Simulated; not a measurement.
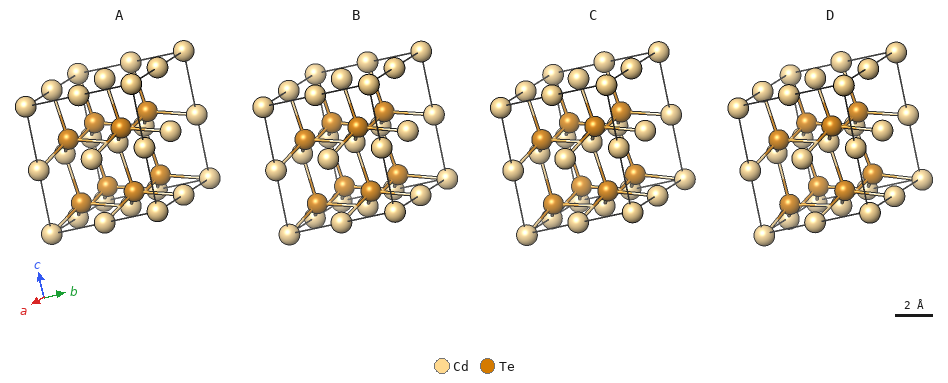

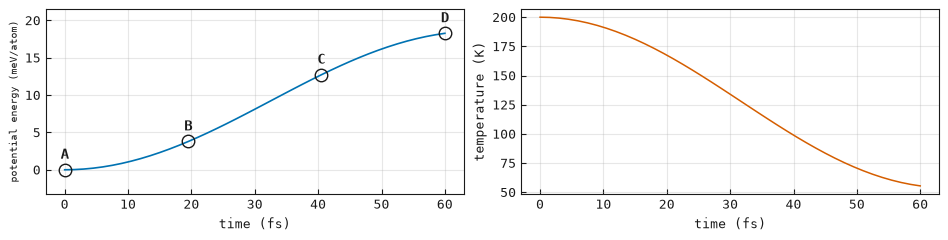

A Born-Oppenheimer molecular dynamics run of a 16-atom cell of CdTe (built on the measured structure type), 60 fs long. Frames (A at 0 fs, B at 19.5 fs, C at 40 fs, D at 60 fs) and the history of the run. Style: ball-and-stick. Shown: the reduced simulation cell, slightly off an axis. Bonds to atoms that aren't drawn are left out. Lengths and directions refer to the drawn axes.

These are results of an electronic-structure code, DFT, PBEsol, plane waves, PAW, not measurements. Run with plane-wave cutoff 420 eV; k-point mesh 2 × 2 × 2; Fermi-Dirac smearing 0.02 eV; Nosé-Hoover thermostat (NVT); set temperature 200 K; time step 1.5 fs.

Q: What do the frames and curves show?

A: The mean temperature in the second half is 88 K (standard deviation 25 K). That is still far from the set 200 K: the thermostat hasn't settled it within this run. The temperature is still falling (161 K in the second quarter, 65 K in the last), so the run isn't equilibrated. The potential energy still changes at the end, so equilibrium isn't shown. The potential energy in the second half lies on average 14.0 meV per atom above the first frame. Root-mean-square distances from the starting positions over the second half, with the common drift of all atoms taken out: Te 0.09 Å, Cd 0.06 Å. The run lasts only 60 fs, too short to tell vibration from diffusion. The conserved quantity stays between 0 and 0.0058 meV per atom of its start. A straight-line fit has a slope that amounts to +0.0069 meV per atom over 60 fs (under 0.1 % of the mean kinetic energy), its mean offset in the second half is under 0.1 %, and the ripple about the line is under 0.1 % of the kinetic energy's fluctuation. With a drift under 2 % and a ripple under 7 %, the integration is accurate.

Time and hardware: the PBEsol dynamics run behind this (16 atoms in its input) took 3.8 min on 4 threads of Arm Neoverse V2, with a peak memory of 2.5 GiB. Launch command: `dft run input.yaml --threads 4 --pin off --max-ram 3686MiB --backend cpu --events-out ev --progress --plain --runs-dir out`. The host was shared, so the time is rough. The program was a development build.
